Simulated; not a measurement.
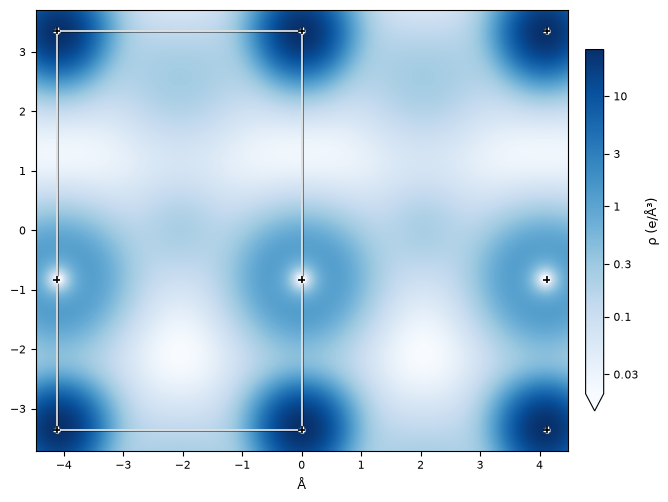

The valence pseudo-density on a plane through atoms (crosses mark nuclei in the plane).

The calculation used Kohn-Sham DFT of a periodic cell, PBEsol, built-in PAW.

Candidates:
A. Si₂N, a = 4.02 Å, b = 4.02 Å, c = 4.79 Å, α = 90.00°, β = 90.00°, γ = 90.00°. Space group I4/mmm; a generated structure, not necessarily the stable one.
B. CdS, a = 4.12 Å, b = 4.12 Å, c = 6.71 Å, α = 90.00°, β = 90.00°, γ = 120.00°. Space group P6₃mc.
C. Zn, a = 2.56 Å, b = 2.62 Å, c = 2.80 Å, α = 80.47°, β = 63.35°, γ = 60.82°. Space group P-1; a cell that goes back to a database of computed crystals (as listed there, or changed since), not necessarily the ambient phase.

### Which candidate gave the map?

Candidate B: CdS on the (100) plane of the conventional cell, which holds Cd and S. Cd–S (2.52 Å): the density is about 0.43 e/Å³ at the midpoint.

Time and hardware: 3 timed runs behind this (PBEsol cell relaxation) took 13 s to 2.1 min of wall time each, on 2 threads of Arm Neoverse V1 or Intel Xeon at 2.7 GHz. The hosts were shared, and the program was a development build.
